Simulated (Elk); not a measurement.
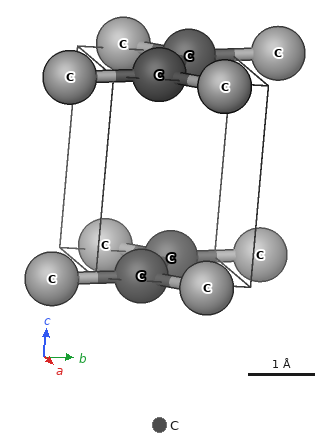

The input geometry (ball-and-stick view of the reduced cell, seen slightly off an axis; neighbours outside the cell are drawn fainter).

## Run report: C, single-point calculation

System: C (P-1, 2 atoms in the cell).
Method: DFT, PBE, all-electron APW+lo, Dirac cores, scalar-relativistic bands (Elk 11.2.3 (patched build)).

The structure derives from an entry of the Crystallography Open Database. The run did not end well. It belongs to a series of runs on one base structure; here: atom 2 (C) moved by [0.023094, 0.023094, 0.023094] A.

**The input (elk.in)**
```
tasks
  0
  110
  115

xctype
  20

rgkmax
  8.0

gmaxvr
  16.0

lmaxapw
  10

lmaxo
  7

lmaxi
  3

nrmtscf
  2.0

nempty
  8

epspot
  1e-06

epsengy
  1e-05

maxscl
  120

hmaxvr
  6.0

lradstp
  4

swidth
  0.003

tforce
  .true.

sppath
  './'

avec
  0.00000000000 4.01944746708 6.32680306525
  2.32058368104 0.00000000000 6.32680306525
  2.32058368104 4.01944746708 0.00000000000

atoms
  1
  'C.in'
  2
  0.166670000000 0.833330000000 0.166670000000   0.000 0.000 0.000
  0.832804603188 0.174093246274 0.844712942651   0.000 0.000 0.000

ngridk
  16 16 16
```

Hardware: 1 thread of Arm Neoverse N1, 16 GiB of memory available, shared host.

Command:
```bash
OMP_NUM_THREADS=1 elk
```

**INFO.OUT (set-up, first and last loops)**
```
┌─────────────────────────┐
│ Elk code version 11.2.3 │
└─────────────────────────┘

All units are atomic (Hartree, Bohr, etc.)

┌─────────────────────────────────────────────────┐
│ Ground-state run starting from atomic densities │
└─────────────────────────────────────────────────┘

Lattice vectors :
   0.000000000       4.019447467       6.326803065
   2.320583681       0.000000000       6.326803065
   2.320583681       4.019447467       0.000000000

Reciprocal lattice vectors :
  -1.353794168      0.7815981374      0.4965529385
   1.353794168     -0.7815981374      0.4965529385
   1.353794168      0.7815981374     -0.4965529385

Unit cell volume      :    118.0260582
Brillouin zone volume :    2.101656340

Muffin-tin inner radius fraction :   0.1000000000E-01

Nuclei treated as point charges

Species : 1 (C)
 parameters loaded from : C.in
 name : carbon
 nuclear charge    :   -6.000000000
 electronic charge :    6.000000000
 atomic mass :    21894.16674
 muffin-tin radius :    1.210000000
 number of radial points in muffin-tin :    597
 inner part over the whole radius :   0.9089511881E-02
 number on inner part of muffin-tin    :    409
 approximate nuclear radius :   0.4747601631E-04
 number of mesh points to nuclear radius :    191
 atomic positions (lattice), magnetic fields (Cartesian) :
  1 :   0.16693270  0.32961838  0.16097853    0.00000000  0.00000000  0.00000000
  2 :  -0.16693270 -0.32961838 -0.16097853    0.00000000  0.00000000  0.00000000

Total number of atoms per unit cell :    2
Total muffin-tin volume :    14.84139473
 ratio of muffin-tin to unit cell volume :   0.1257467627

Spin treatment :
 spin-unpolarised

Number of Bravais lattice symmetries :    8
Number of crystal symmetries         :    2
Crystal has inversion symmetry
Real symmetric eigensolver will be used

k-point grid :     16    16    16
k-point offset :    0.000000000       0.000000000       0.000000000
k-point set is reduced with full crystal symmetry group
Total number of k-points :     2052

Muffin-tin radius times maximum |G+k| :    8.000000000
 using average radius
Maximum |G+k| for APW functions       :    6.611570248
Maximum (1/2)|G+k|²                   :    21.85643057
Maximum |G| for potential and density :    16.00000000
Constant for pseudocharge density :    5
 order of it for each species :   12
 order of it for pair densities of each species (exact exchange by exxq0 0: 13) :   12
Radial integration step length :    4

G-vector grid sizes :     40    35    24
Number of G-vectors :     8179

Maximum angular momentum used for
 APW functions            :   10
 outer part of muffin-tin :    7
 inner part of muffin-tin :    3

Total nuclear charge    :   -12.00000000
Total core charge       :    4.000000000
Total valence charge    :    8.000000000
Total excess charge     :    0.000000000
Total electronic charge :    12.00000000

Effective Wigner radius, rₛ :    1.329135780

Number of empty states         :     16
Total number of valence states :     21
Total number of core states    :      4

Third-order local-orbitals added for an l without core states : T
Total number of local-orbitals :     16

Exchange-correlation functional :     20     0     0
 Perdew-Burke-Ernzerhof, Phys. Rev. Lett. 77, 3865 (1996)
 gradient requirement :    1
 generalised gradient approximation (GGA)

Smearing type :    3
 Fermi-Dirac
Smearing width :   0.3000000000E-02
Effective electronic temperature (K) :    947.3250744

Mixing type :    3
 Broyden mixing, J. Phys. A: Math. Gen. 17, L317 (1984)

Kohn-Sham potential initialised from atomic data

┌──────────────────────────────┐
│ Self-consistent loop started │
└──────────────────────────────┘

┌─────────────────┐
│ Loop number : 1 │
└─────────────────┘

Energies :
 Fermi                       :     0.14322139254417
 sum of occupied eigenvalues :     -40.751891876658
 electron kinetic            :      76.088072373335
 core electron kinetic       :      63.836367310425
 Coulomb                     :     -141.93249204648
 Coulomb potential           :     -100.80030940659
 nuclear-nuclear             :     -19.070485340687
 electron-nuclear            :     -145.31337542221
 Hartree                     :      22.451368716418
 Madelung                    :     -91.532337343183
 xc potential                :     -16.039654843405
 exchange                    :     -10.508415214468
 correlation                 :    -0.42026544257032
 electron entropic           :    -0.91421343647643E-05
 total energy                :     -76.773109472314

Density of states at Fermi energy :   0.2029497550
 (states/Hartree/unit cell)

Estimated indirect band gap :   0.1871710959E-01
 from k-point 1387 to k-point 1235
Estimated direct band gap   :   0.2412355728E-01
 at k-point 1165

Charges :
 core                        :    4.000000000
 valence                     :    8.000000000
 interstitial                :    4.461455549
 muffin-tins (core leakage)
  species : 1 (C)
   atom 1                    :    3.769272226     (  0.5962096628E-03)
   atom 2                    :    3.769272226     (  0.5962096628E-03)
 total in muffin-tins        :    7.538544451
 total calculated charge     :    11.99879257
 total charge                :    12.00000000
 error                       :   0.1207428855E-02

┌─────────────────┐
│ Loop number : 2 │
└─────────────────┘

Energies :
 Fermi                       :     0.14436234969166
 sum of occupied eigenvalues :     -40.729132332645
 electron kinetic            :      75.389555276781
 core electron kinetic       :      63.438644105359
 Coulomb                     :     -141.92515102184
 Coulomb potential           :     -100.80273788895
 nuclear-nuclear             :     -19.070485340687
 electron-nuclear            :     -145.29625507453
 Hartree                     :      22.441589393385
 Madelung                    :     -91.523782077360
 xc potential                :     -15.315949720475
 exchange                    :     -10.507058220726
 correlation                 :    -0.42029690415950
 electron entropic           :    -0.91576889230184E-05
 total energy                :     -77.462960027630

Density of states at Fermi energy :   0.2033749658
 (states/Hartree/unit cell)

Estimated indirect band gap :   0.1864107741E-01
 from k-point 1387 to k-point 1235
Estimated direct band gap   :   0.2414207360E-01
 at k-point 1165

Charges :
 core                        :    4.000000000
 valence                     :    8.000000000
 interstitial                :    4.463683877
 muffin-tins (core leakage)
  species : 1 (C)
   atom 1                    :    3.768158062     (  0.5963607196E-03)
   atom 2                    :    3.768158062     (  0.5963607196E-03)
 total in muffin-tins        :    7.536316123
 total calculated charge     :    11.99879235
 total charge                :    12.00000000
 error                       :   0.1207652427E-02

RMS change in Kohn-Sham potential (target) :    3.601491907     (  0.1000000000E-05)
Absolute change in total energy (target)   :   0.6898505553     (  0.1000000000E-04)

[... loops left out ...]

┌─────────────────┐
│ Loop number : 3 │
└─────────────────┘

Energies :
 Fermi                       :     0.19178054132128
 sum of occupied eigenvalues :     -39.802482047017
 electron kinetic            :      75.585630116734
 core electron kinetic       :      63.570324585459
 Coulomb                     :     -141.63408769969
 Coulomb potential           :     -100.91553419064
 nuclear-nuclear             :     -19.070485340687
 electron-nuclear            :     -144.60095285827
 Hartree                     :      22.037350499259
 Madelung                    :     -91.176320604376
 xc potential                :     -14.472577973115
 exchange                    :     -10.451757228183
 correlation                 :    -0.42166362034934
 electron entropic           :    -0.10449196635495E-04
 total energy                :     -76.921888880689

Density of states at Fermi energy :   0.2439109341
 (states/Hartree/unit cell)

Estimated indirect band gap :   0.1538633141E-01
 from k-point 1387 to k-point 1235
Estimated direct band gap   :   0.2487330697E-01
 at k-point 1165

Charges :
 core                        :    4.000000000
 valence                     :    8.000000000
 interstitial                :    4.555008782
 muffin-tins (core leakage)
  species : 1 (C)
   atom 1                    :    3.722495609     (  0.6007875949E-03)
   atom 2                    :    3.722495609     (  0.6007875949E-03)
 total in muffin-tins        :    7.444991218
 total calculated charge     :    11.99878670
 total charge                :    12.00000000
 error                       :   0.1213302596E-02

RMS change in Kohn-Sham potential (target) :    2.049930781     (  0.1000000000E-05)
Absolute change in total energy (target)   :   0.3686085081     (  0.1000000000E-04)

┌─────────────────┐
│ Loop number : 4 │
└─────────────────┘
```

**File LINENGY.OUT**
```
Species : 1 (C), atom : 1
 APW functions :
  l = 0, energy derivative = 0 :   0.1500000000
  l = 1, energy derivative = 0 :   0.1500000000
  l = 2, energy derivative = 0 :   0.1500000000
  l = 3, energy derivative = 0 :   0.1500000000
  l = 4, energy derivative = 0 :   0.1500000000
  l = 5, energy derivative = 0 :   0.1500000000
  l = 6, energy derivative = 0 :   0.1500000000
  l = 7, energy derivative = 0 :   0.1500000000
  l = 8, energy derivative = 0 :   0.1500000000
  l = 9, energy derivative = 0 :   0.1500000000
  l = 10, energy derivative = 0 :   0.1500000000
 local-orbital functions :
  l.o. = 1, l = 0, energy derivative = 0 :   0.1500000000
  l.o. = 1, l = 0, energy derivative = 1 :   0.1500000000
  l.o. = 2, l = 1, energy derivative = 0 :   0.1500000000
  l.o. = 2, l = 1, energy derivative = 1 :   0.1500000000
  l.o. = 3, l = 0, energy derivative = 0 :   0.1500000000
  l.o. = 3, l = 0, energy derivative = 0 :  -0.5012000000
  l.o. = 4, l = 1, energy derivative = 0 :   0.1500000000
  l.o. = 4, l = 1, energy derivative = 1 :   0.1500000000
  l.o. = 4, l = 1, energy derivative = 2 :   0.1500000000

Species : 1 (C), atom : 2
 APW functions :
  l = 0, energy derivative = 0 :   0.1500000000
  l = 1, energy derivative = 0 :   0.1500000000
  l = 2, energy derivative = 0 :   0.1500000000
  l = 3, energy derivative = 0 :   0.1500000000
  l = 4, energy derivative = 0 :   0.1500000000
  l = 5, energy derivative = 0 :   0.1500000000
  l = 6, energy derivative = 0 :   0.1500000000
  l = 7, energy derivative = 0 :   0.1500000000
  l = 8, energy derivative = 0 :   0.1500000000
  l = 9, energy derivative = 0 :   0.1500000000
  l = 10, energy derivative = 0 :   0.1500000000
 local-orbital functions :
  l.o. = 1, l = 0, energy derivative = 0 :   0.1500000000
  l.o. = 1, l = 0, energy derivative = 1 :   0.1500000000
  l.o. = 2, l = 1, energy derivative = 0 :   0.1500000000
  l.o. = 2, l = 1, energy derivative = 1 :   0.1500000000
  l.o. = 3, l = 0, energy derivative = 0 :   0.1500000000
  l.o. = 3, l = 0, energy derivative = 0 :  -0.5012000000
  l.o. = 4, l = 1, energy derivative = 0 :   0.1500000000
  l.o. = 4, l = 1, energy derivative = 1 :   0.1500000000
  l.o. = 4, l = 1, energy derivative = 2 :   0.1500000000
```

**What the run reported**

| quantity | value |
| --- | --- |
| outcome | stopped at the time limit |
| space group (tolerance 0.01 Å) | P-1 (2) |
| wall time | 21 min |
| peak memory | 0.58 GiB |

The run was cut off by its time limit, so the output is incomplete.
